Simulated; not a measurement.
# Calculations on ZnS

**1. Vibrations**

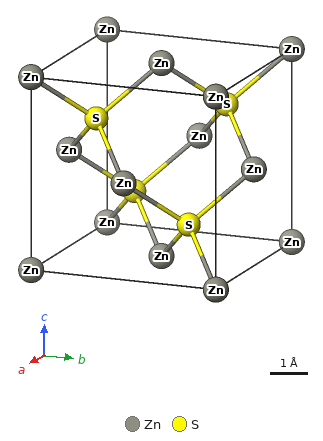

Lattice vibrations of a crystal of ZnS, space group F-43m (No. 216), at the zone centre. A ball-and-stick model of the conventional cell (4 times the calculation's cell), seen slightly off an axis. Lengths and directions refer to the drawn axes.

Level of theory: DFT PBE, scalar-relativistic, plane waves, PAW. (plane-wave cutoff 420 eV; k-point mesh 10 × 10 × 10; occupations fixed; no spin polarisation)

Frequencies are those without the non-analytic (LO–TO) term.

Question: Which optical modes does it have, at what frequencies, and is it stable there?

Answer: The calculation's cell holds 2 atoms, so there are 3 optical modes, in 1 level. The optical modes span T₂. No level is unstable.

| level | symmetry | frequency (cm⁻¹) | activity |
| --- | --- | --- | --- |
| 1 | T₂ | 260 | infrared- and Raman-active |

The modes drawn as arrows (one member of each degenerate set):

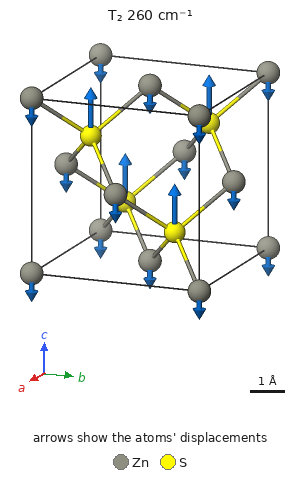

**2. Vibrations**

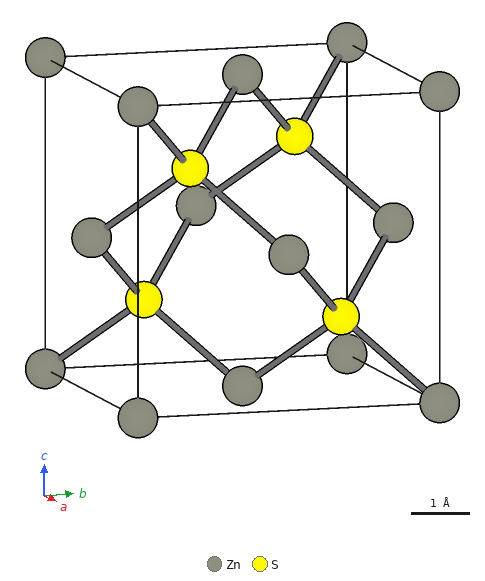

Phonons of crystalline ZnS at 1.02 times its rest volume, space group F-43m (No. 216), at the zone centre. Style: ball-and-stick. Shown: the conventional cell (4 times the calculation's cell), slightly off an axis. Lengths and directions refer to the drawn axes.

Level of theory: DFT PBE, scalar-relativistic, plane waves, PAW.

Input
```yaml
crystal:
  lattice:
    - [0.0, 2.7397227431, 2.7397227431]
    - [2.7397227431, 0.0, 2.7397227431]
    - [2.7397227431, 2.7397227431, 0.0]
  atoms:
    - { symbol: Zn, position: [0.0, 0.0, 0.0] }
    - { symbol: S, position: [0.75, 0.75, 0.75] }
basis:
  ecutwfc: 420
kpoints:
  mp_grid: { grid: [10, 10, 10] }
hamiltonian:
  xc: pbe
scf:
  occupations: { method: fixed }
output:
  eigenvalues: true
phonons:
  method: dfpt
  dielectric: true
  rigid_motions: translations
  eigenvectors: true
```

Command:
```bash
dft run input.yaml --threads 1 --pin off --max-ram 3072MiB --backend cpu --events-out ev --progress --plain --runs-dir out
```

Frequencies are those without the non-analytic (LO–TO) term.

### Give the spectrum at this point.

The calculation's cell holds 2 atoms, so there are 3 optical modes, in 1 level. The optical modes span T₂. No level is unstable.

```tsv
level	symmetry	frequency (cm⁻¹)	activity
1	T₂	251	infrared- and Raman-active
```

The displacement patterns (one member of each degenerate set):

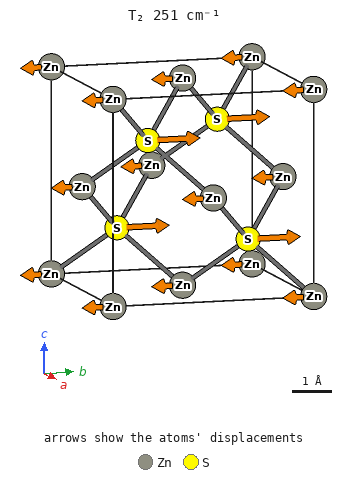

**3. One mode**

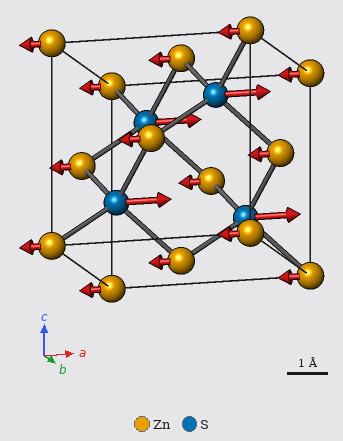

One vibrational mode of a crystal of ZnS relaxed at 7 GPa at the zone centre. The red arrows give the relative displacements of the atoms. The picture is a ball-and-stick view of the conventional cell (4 times the calculation's cell), seen from a free direction. Lengths and directions refer to the drawn axes.

The calculation used DFT PBE, scalar-relativistic, plane waves, PAW.

The input:
```yaml
crystal:
  lattice:
    - [0.0, 2.6469815675, 2.6469815675]
    - [2.6469815675, 0.0, 2.6469815675]
    - [2.6469815675, 2.6469815675, 0.0]
  atoms:
    - { symbol: Zn, position: [0.0, 0.0, 0.0] }
    - { symbol: S, position: [0.75, 0.75, 0.75] }
basis:
  ecutwfc: 420
kpoints:
  mp_grid: { grid: [10, 10, 10] }
hamiltonian:
  xc: pbe
scf:
  occupations: { method: fixed }
output:
  eigenvalues: true
phonons:
  method: dfpt
  dielectric: true
  rigid_motions: translations
  eigenvectors: true
```

Run as
```bash
dft run input.yaml --threads 1 --pin off --max-ram 3072MiB --backend cpu --events-out ev --progress --plain --runs-dir out
```

Frequencies are those without the non-analytic (LO–TO) term.

Q: Describe the mode and give its frequency.

A: This is the T₂ mode (triply degenerate; one member of the set is drawn) at 301 cm⁻¹, the only optical level, infrared- and Raman-active by symmetry. The S sublattice moves against the Zn sublattice, along a; the kinetic energy is shared as S 67 %, Zn 33 %. Its infrared intensity is 12 (D/Å)²/amu for the set. The value is the transverse one; the longitudinal partner lies at 358 cm⁻¹.

**4. Softest mode**

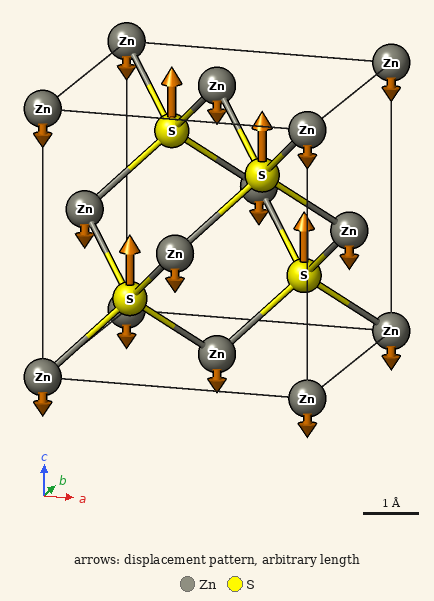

The lowest optical mode of solid ZnS relaxed at 18 GPa, space group F-43m (No. 216), at the zone centre. Displacements are drawn as orange arrows; their common scale and sign are arbitrary. The picture is a ball-and-stick view of the conventional cell (4 times the calculation's cell), seen slightly off an axis. Lengths and directions refer to the drawn axes.

Level of theory: DFT PBE, scalar-relativistic, plane waves, PAW.

The input:
```yaml
crystal:
  lattice:
    - [0.0, 2.5671370829, 2.5671370829]
    - [2.5671370829, 0.0, 2.5671370829]
    - [2.5671370829, 2.5671370829, 0.0]
  atoms:
    - { symbol: Zn, position: [0.0, 0.0, 0.0] }
    - { symbol: S, position: [0.75, 0.75, 0.75] }
basis:
  ecutwfc: 420
kpoints:
  mp_grid: { grid: [10, 10, 10] }
hamiltonian:
  xc: pbe
scf:
  occupations: { method: fixed }
output:
  eigenvalues: true
phonons:
  method: dfpt
  dielectric: true
  rigid_motions: translations
  eigenvectors: true
```

Run as
```bash
dft run input.yaml --threads 1 --pin off --max-ram 3072MiB --backend cpu --events-out ev --progress --plain --runs-dir out
```

Frequencies are those without the non-analytic (LO–TO) term.

**Is the structure stable against all modes at this point?**

Yes: this softest mode has a real frequency, and so have all others here. That speaks for this wave vector alone: the rest of the zone isn't judged here. This is the T₂ mode (triply degenerate; one member of the set is drawn) at 349 cm⁻¹, the only optical level, infrared- and Raman-active by symmetry. The S sublattice moves against the Zn sublattice, along c; the kinetic energy is shared as S 67 %, Zn 33 %. Its infrared intensity is 10 (D/Å)²/amu for the set. The value is the transverse one; the longitudinal partner lies at 397 cm⁻¹.

**5. Softest mode**

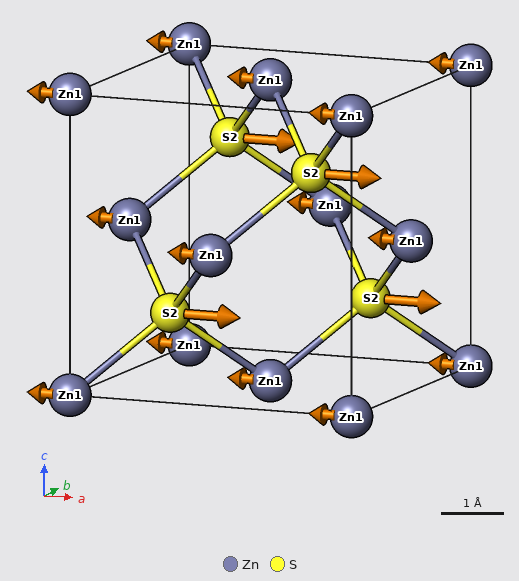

The lowest optical mode of a crystal of ZnS relaxed at 35 GPa, space group F-43m (No. 216), at the zone centre. The orange arrows give the relative displacements of the atoms. A ball-and-stick model of the conventional cell (4 times the calculation's cell), seen slightly off an axis. Lengths and directions refer to the drawn axes.

The calculation used DFT PBE, scalar-relativistic, plane waves, PAW. Settings: plane-wave cutoff 420 eV; k-point mesh 10 × 10 × 10; occupations fixed; target pressure 35 GPa; no spin polarisation.

Frequencies are those without the non-analytic (LO–TO) term.

> Is the structure stable against all modes at this point?

Yes: this softest mode has a real frequency, and so have all others here. That speaks for this wave vector alone: the rest of the zone isn't judged here. This is the T₂ mode (triply degenerate; one member of the set is drawn) at 50.3 meV, the only optical level, infrared- and Raman-active by symmetry. The S sublattice moves against the Zn sublattice, along a; the kinetic energy is shared as S 67 %, Zn 33 %. Its infrared intensity is 8.5 (D/Å)²/amu for the set. The value is the transverse one; the longitudinal partner lies at 443 cm⁻¹.

Timing: 5 timed runs behind this (PBE phonon) took 25 to 32 s of wall time each (median 29 s), on one thread of AMD EPYC 9R45 (Zen 5). The hosts were shared, so the times are rough. The program was a development build.
